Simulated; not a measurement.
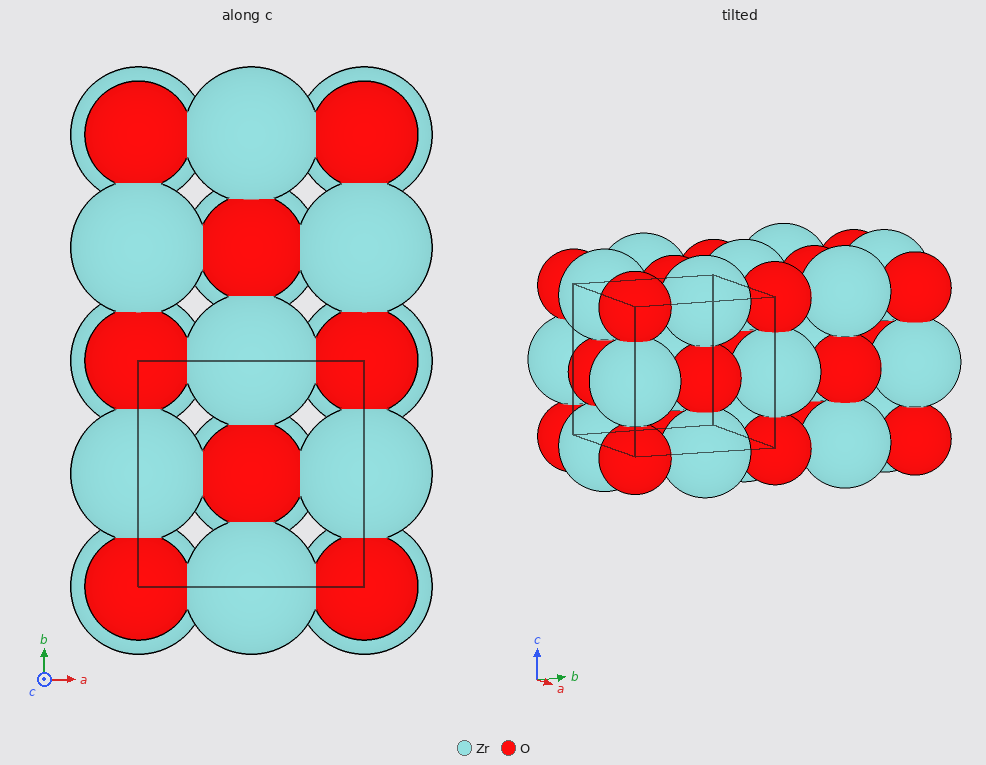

The image is a space-filling drawing of a crystal, viewed along the c axis and slightly off an axis. Solid lines give the drawn cell (a repeat of the simulation cell), repeated here 1×2×1 times.

ZrO, a = 4.62 Å, b = 4.62 Å, c = 4.62 Å, α = 90.00°, β = 90.00°, γ = 90.00°.

Run with DFT PBEsol, scalar-relativistic, plane waves, PAW and these settings: a 420 eV plane-wave basis, k-points about 0.17 Å⁻¹ apart, Gaussian smearing of 0.1 eV, no spin polarisation.

Question: What is the band gap, if any?

Answer: A metal: bands cross the Fermi level.

Question: What is the computed pressure?

Answer: The computed pressure is -10.1 GPa (stretched: it would shrink).

The structure was taken from a structure as deposited in the Crystallography Open Database. The cell was then strained or its atoms displaced on purpose. It went into a calculation with the program.

At this level of theory the cell isn't at rest (stretched, at -10 GPa), so its distances can differ from those at equilibrium, the more so the softer the solid.

Cost: the PBEsol single point behind this (2 atoms in its input) took 12 s of wall time on one thread (processor not recorded). Launch command: `dft run input.yaml --threads 1 --pin off --max-ram 1331MiB --backend cpu --events-out ev --progress --plain --runs-dir out`. The program was a development build.
